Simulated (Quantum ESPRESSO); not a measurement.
# Run report: TiC, geometry relaxation

- system: TiC (I4/mmm, 2 atoms in the cell)
- method: Kohn-Sham DFT of a periodic cell, PBEsol, GBRV 1.5 PBEsol, no spin polarisation (Quantum ESPRESSO 7.5)

The structure derives from a Materials Project entry.

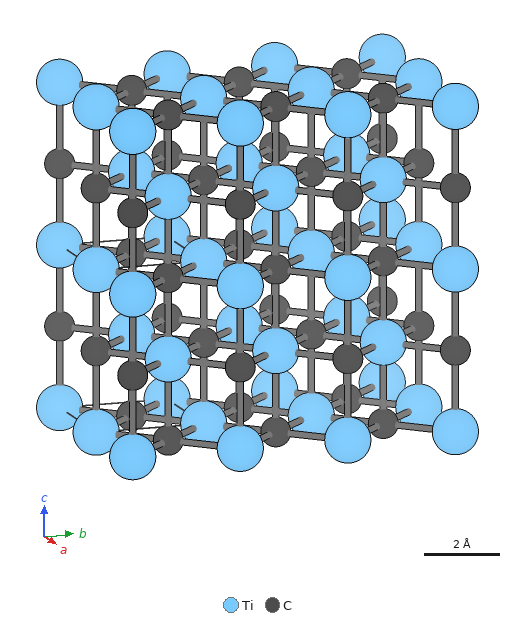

*The structure as given in the input (ball-and-stick view of the cell 2 times as large as that of the calculation, set on its symmetry axes, repeated 2 × 3 × 2, seen slightly off an axis). An atom can appear more than once, as a periodic image.*

### Input file
```
&CONTROL
  calculation = 'relax'
  prefix = 'pwscf'
  outdir = './tmp'
  pseudo_dir = './pseudo'
  tprnfor = .true.
  tstress = .true.
  disk_io = 'low'
  nstep = 40
  forc_conv_thr = 0.0004
  etot_conv_thr = 1d-05
/
&SYSTEM
  ibrav = 0
  nat = 2
  ntyp = 2
  ecutwfc = 45
  ecutrho = 360
  nbnd = 14
  occupations = 'smearing'
  smearing = 'fd'
  degauss = 0.00367493
/
&ELECTRONS
  conv_thr = 4d-10
  electron_maxstep = 120
  mixing_beta = 0.5
/
&IONS
  ion_dynamics = 'bfgs'
/
ATOMIC_SPECIES
Ti    47.8670 ti_pbesol_v1.4.uspp.F.UPF
C     12.0110 c_pbesol_v1.2.uspp.F.UPF
CELL_PARAMETERS bohr
   0.0000000000    4.0926154775    4.0926154775
   4.2563200965    0.0000000000    4.0926154775
   4.2563200965    4.0926154775    0.0000000000
ATOMIC_POSITIONS bohr
Ti     0.0000000000    0.0000000000    0.0000000000
C      4.2563200965    4.0926154775    4.0926154775
K_POINTS automatic
11 11 11 0 0 0
```

Launch command:
```bash
OMP_NUM_THREADS=1 mpirun -n 2 pw.x -nk 2 -in pw.in > pw.out
```

### Log
```
This program is part of the open-source Quantum ESPRESSO suite
     for quantum simulation of materials; please cite
         "P. Giannozzi et al., J. Phys.:Condens. Matter 21 395502 (2009);
         "P. Giannozzi et al., J. Phys.:Condens. Matter 29 465901 (2017);
         "P. Giannozzi et al., J. Chem. Phys. 152 154105 (2020);
          URL
     in publications or presentations arising from this work. More details at

     Message from routine setup:
     using ibrav=0 with symmetry is DISCOURAGED, use correct ibrav instead

     K-points division:     npool     =       2
     Subspace diagonalization in iterative solution of the eigenvalue problem:
     a serial algorithm will be used

     G-vector sticks info
     --------------------
     sticks:   dense  smooth     PW     G-vecs:    dense   smooth      PW
     Sum         855     429    143                16457     5851    1099

     Using Slab Decomposition

     bravais-lattice index     =            0
     lattice parameter (alat)  =       5.7878  a.u.
     unit-cell volume          =     142.5825 (a.u.)^3
     number of atoms/cell      =            2
     number of atomic types    =            2
     number of electrons       =        16.00
     number of Kohn-Sham states=           14
     kinetic-energy cutoff     =      45.0000  Ry
     charge density cutoff     =     360.0000  Ry
     scf convergence threshold =      4.0E-10
     mixing beta               =       0.5000
     number of iterations used =            8  plain     mixing
     energy convergence thresh.=      1.0E-05
     force convergence thresh. =      4.0E-04
     Exchange-correlation= SLA  PW   PSX  PSC
                           (   1   4  10   8   0   0   0)
     nstep                     =           40

     celldm(1)=   5.787832  celldm(2)=   0.000000  celldm(3)=   0.000000
     celldm(4)=   0.000000  celldm(5)=   0.000000  celldm(6)=   0.000000

     crystal axes: (cart. coord. in units of alat)
               a(1) = (   0.000000   0.707107   0.707107 )
               a(2) = (   0.735391   0.000000   0.707107 )
               a(3) = (   0.735391   0.707107   0.000000 )

     reciprocal axes: (cart. coord. in units 2 pi/alat)
               b(1) = ( -0.679910  0.707107  0.707107 )
               b(2) = (  0.679910 -0.707107  0.707107 )
               b(3) = (  0.679910  0.707107 -0.707107 )

     PseudoPot. # 1 for Ti read from file:
     ti_pbesol_v1.4.uspp.F.UPF
     Pseudo is Ultrasoft + core correction, Zval = 12.0
     Generated by new atomic code, or converted to UPF format
     Using radial grid of  851 points,  6 beta functions with:
                l(1) =   0
                l(2) =   0
                l(3) =   1
                l(4) =   1
                l(5) =   2
                l(6) =   2
     Q(r) pseudized with  6 coefficients,  rinner =    1.000   1.000   1.000
                                                       1.000   1.000

     PseudoPot. # 2 for C  read from file:
     c_pbesol_v1.2.uspp.F.UPF
     Pseudo is Ultrasoft + core correction, Zval =  4.0
     Generated by new atomic code, or converted to UPF format
     Using radial grid of  721 points,  4 beta functions with:
                l(1) =   0
                l(2) =   0
                l(3) =   1
                l(4) =   1
     Q(r) pseudized with  8 coefficients,  rinner =    1.100   1.100   1.100

     atomic species   valence    mass     pseudopotential
     Ti               12.00    47.86700     Ti( 1.00)
     C                 4.00    12.01100     C ( 1.00)

     16 Sym. Ops., with inversion, found

   Cartesian axes

     site n.     atom                  positions (alat units)
         1        Ti     tau(   1) = (   0.0000000   0.0000000   0.0000000  )
         2        C      tau(   2) = (   0.7353911   0.7071068   0.7071068  )

     number of k points=   126  Fermi-Dirac smearing, width (Ry)=  0.0037

     Number of k-points >= 100: set verbosity='high' to print them.

     Dense  grid:    16457 G-vectors     FFT dimensions: (  36,  36,  36)

     Smooth grid:     5851 G-vectors     FFT dimensions: (  25,  25,  25)

     Check: negative core charge=   -0.000014

     Initial potential from superposition of free atoms

     starting charge      14.9999, renormalised to      16.0000

     negative rho (up, down):  6.645E-04 0.000E+00
     Starting wfcs are   14 randomized atomic wfcs

     Self-consistent Calculation

     iteration #  1     ecut=    45.00 Ry     beta= 0.50
     Davidson diagonalization with overlap
     ethr =  1.00E-02,  avg # of iterations =  3.8

     negative rho (up, down):  7.813E-04 0.000E+00

     total energy              =    -130.30611910 Ry
     estimated scf accuracy    <       1.06079823 Ry

     iteration #  2     ecut=    45.00 Ry     beta= 0.50
     Davidson diagonalization with overlap
     ethr =  6.63E-03,  avg # of iterations =  2.2

     negative rho (up, down):  5.911E-04 0.000E+00

     total energy              =    -130.47161697 Ry
     estimated scf accuracy    <       1.60259756 Ry

     iteration #  3     ecut=    45.00 Ry     beta= 0.50
     Davidson diagonalization with overlap
     ethr =  6.63E-03,  avg # of iterations =  1.2

     negative rho (up, down):  5.822E-04 0.000E+00

     total energy              =    -130.74606480 Ry
     estimated scf accuracy    <       0.02890612 Ry

     iteration #  4     ecut=    45.00 Ry     beta= 0.50
     Davidson diagonalization with overlap
     ethr =  1.81E-04,  avg # of iterations =  2.2

     negative rho (up, down):  5.609E-04 0.000E+00

     total energy              =    -130.74797182 Ry
     estimated scf accuracy    <       0.00322503 Ry

     iteration #  5     ecut=    45.00 Ry     beta= 0.50
     Davidson diagonalization with overlap
     ethr =  2.02E-05,  avg # of iterations =  2.6

     negative rho (up, down):  5.504E-04 0.000E+00

     total energy              =    -130.74873907 Ry
     estimated scf accuracy    <       0.00020793 Ry

     iteration #  6     ecut=    45.00 Ry     beta= 0.50
     Davidson diagonalization with overlap
     ethr =  1.30E-06,  avg # of iterations =  2.0

     negative rho (up, down):  5.483E-04 0.000E+00

     total energy              =    -130.74867111 Ry
     estimated scf accuracy    <       0.00013591 Ry

     iteration #  7     ecut=    45.00 Ry     beta= 0.50
     Davidson diagonalization with overlap
     ethr =  8.49E-07,  avg # of iterations =  2.0

     negative rho (up, down):  5.483E-04 0.000E+00

     total energy              =    -130.74870240 Ry
     estimated scf accuracy    <       0.00000690 Ry

     iteration #  8     ecut=    45.00 Ry     beta= 0.50
     Davidson diagonalization with overlap
     ethr =  4.31E-08,  avg # of iterations =  1.1

     negative rho (up, down):  5.482E-04 0.000E+00

     total energy              =    -130.74870340 Ry
     estimated scf accuracy    <       0.00000005 Ry

     iteration #  9     ecut=    45.00 Ry     beta= 0.50
     Davidson diagonalization with overlap
     ethr =  3.04E-10,  avg # of iterations =  2.0

     negative rho (up, down):  5.482E-04 0.000E+00

     total energy              =    -130.74870341 Ry
     estimated scf accuracy    <          8.9E-09 Ry

     iteration # 10     ecut=    45.00 Ry     beta= 0.50
     Davidson diagonalization with overlap
     ethr =  5.57E-11,  avg # of iterations =  1.5

     negative rho (up, down):  5.482E-04 0.000E+00

     total energy              =    -130.74870341 Ry
     estimated scf accuracy    <          8.3E-10 Ry

     iteration # 11     ecut=    45.00 Ry     beta= 0.50
     Davidson diagonalization with overlap
     ethr =  5.22E-12,  avg # of iterations =  1.4

     negative rho (up, down):  5.482E-04 0.000E+00

     End of self-consistent calculation

     Number of k-points >= 100: set verbosity='high' to print the bands.

     the Fermi energy is    13.9762 ev

!    total energy              =    -130.74870341 Ry
     estimated scf accuracy    <          8.1E-12 Ry
     smearing contrib. (-TS)   =      -0.00022264 Ry
     internal energy E=F+TS    =    -130.74848078 Ry

     The total energy is F=E-TS. E is the sum of the following terms:
     one-electron contribution =     -31.60571078 Ry
     hartree contribution      =      23.32895711 Ry
     xc contribution           =     -21.43412881 Ry
     ewald contribution        =    -101.03759830 Ry

     convergence has been achieved in  11 iterations

     negative rho (up, down):  5.482E-04 0.000E+00

     Forces acting on atoms (cartesian axes, Ry/au):

     atom    1 type  1   force =     0.00000000    0.00000000   -0.00000000
     atom    2 type  2   force =     0.00000000    0.00000000    0.00000000

     Total force =     0.000000     Total SCF correction =     0.000000

     Computing stress (Cartesian axis) and pressure

     negative rho (up, down):  5.482E-04 0.000E+00
          total   stress  (Ry/bohr**3)                   (kbar)     P=     -147.71
  -0.00153970   0.00000000  -0.00000000         -226.50        0.00       -0.00
  -0.00000000  -0.00073636  -0.00000000           -0.00     -108.32       -0.00
   0.00000000  -0.00000000  -0.00073636            0.00       -0.00     -108.32

     BFGS Geometry Optimization
     Energy error            =      2.9E-62 Ry
     Gradient error          =      1.4E-31 Ry/Bohr

     bfgs converged in   1 scf cycles and   0 bfgs steps
     (criteria: energy <  1.0E-05 Ry, force <  4.0E-04 Ry/Bohr)

     End of BFGS Geometry Optimization

     Final energy             =    -130.7487034142 Ry
Begin final coordinates

ATOMIC_POSITIONS (bohr)
Ti               0.0000000000        0.0000000000        0.0000000000
C                4.2563200965        4.0926154775        4.0926154775
End final coordinates

=------------------------------------------------------------------------------=
   JOB DONE.
=------------------------------------------------------------------------------=
```

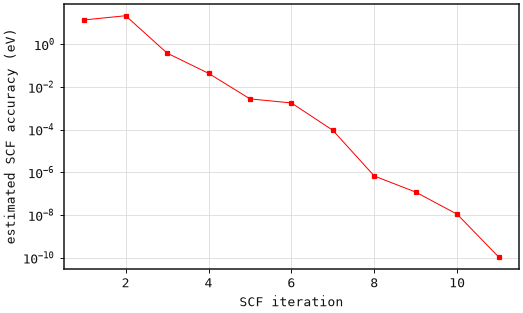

*Convergence of the self-consistent field: estimated SCF accuracy against the iteration.*

The field takes 11 iterations in all.

### Summary

- outcome: converged
- space group (tolerance 0.01 Å): I4/mmm (139)
- electrons treated: 16
- free energy: −1778.9267 eV
- Fermi energy: 13.976 eV
- gap on the k-point mesh: none (metallic)
- pressure: −14.77 GPa
- final volume: 21.13 Å³
- largest force (length of the vector): under 0.001 eV/Å
- hardware: 2 threads of Arm Neoverse N1, 24 GiB of memory available, shared host
- wall time: 17 s (CPU time 35 s)
- peak memory: 0.16 GiB

### Remarks

Notes on the run: negative rho.
